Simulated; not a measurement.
Take the following structure.

```yaml
crystal:
  lattice:
    - [2.52541, 0.00000, 0.00000]
    - [-1.26271, 2.18707, 0.00000]
    - [0.00000, 0.00000, 14.37195]
  atoms:
    - { symbol: C, position: [0.66667, 0.33333, 0.80272] }
    - { symbol: C, position: [0.33333, 0.66667, 0.65925] }
    - { symbol: C, position: [0.00000, 0.00000, 0.94620] }
    - { symbol: C, position: [0.66667, 0.33333, 0.23314] }
    - { symbol: C, position: [0.33333, 0.66667, 0.08967] }
    - { symbol: C, position: [0.00000, 0.00000, 0.37662] }
    - { symbol: C, position: [0.66667, 0.33333, 0.91033] }
    - { symbol: C, position: [0.33333, 0.66667, 0.76686] }
    - { symbol: C, position: [0.00000, 0.00000, 0.05380] }
    - { symbol: C, position: [0.66667, 0.33333, 0.34075] }
    - { symbol: C, position: [0.33333, 0.66667, 0.19728] }
    - { symbol: C, position: [0.00000, 0.00000, 0.62338] }
```

### What would you see if this were drawn?

The element is carbon. Space group: P-3m1 (No. 164). Lattice: primitive hexagonal. The cell holds twelve atoms. Numbers of contacts at bonding distance: C 3 to 4 (mean 3.8). The contacts within bonding distance build C layers parallel to (001).

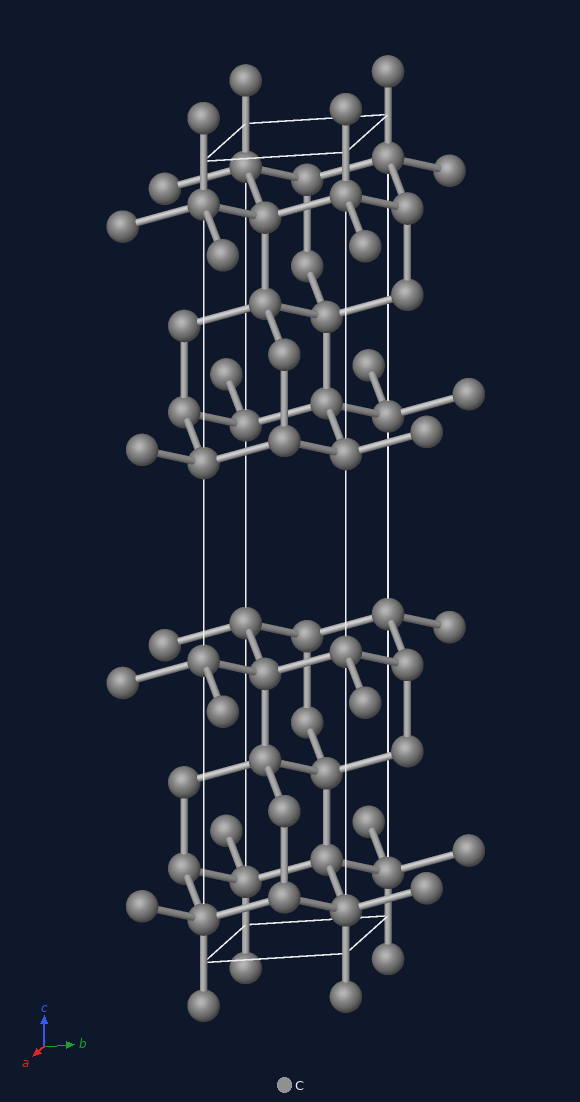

A ball-and-stick rendering, viewed slightly off an axis. The lines enclose the conventional unit cell; boundary atoms appear with their images. Every bond is drawn to its end, so some atoms lie outside the box.

Provenance: a structure as deposited in the Crystallography Open Database. The crystal was then opened or pressed together across a cut. It went into a calculation with the program.

At this level of theory the run's own cell isn't at rest (stretched, at -4 GPa and force components up to 2.3 eV/Å), so its distances can differ from those at equilibrium, the more so the softer the solid.

Cost: a run of the PBE single point behind this (12 atoms in its input) took 1.5 s (wall time) on 2 threads of Intel Xeon 6975P-C (Granite Rapids), with a peak memory of 0.4 GiB. The command was `dft run input.yaml --threads 2 --pin off --max-ram 5120MiB --backend cpu --events-out ev --progress --plain --runs-dir out`. The host was shared with other jobs. The program was a development build.
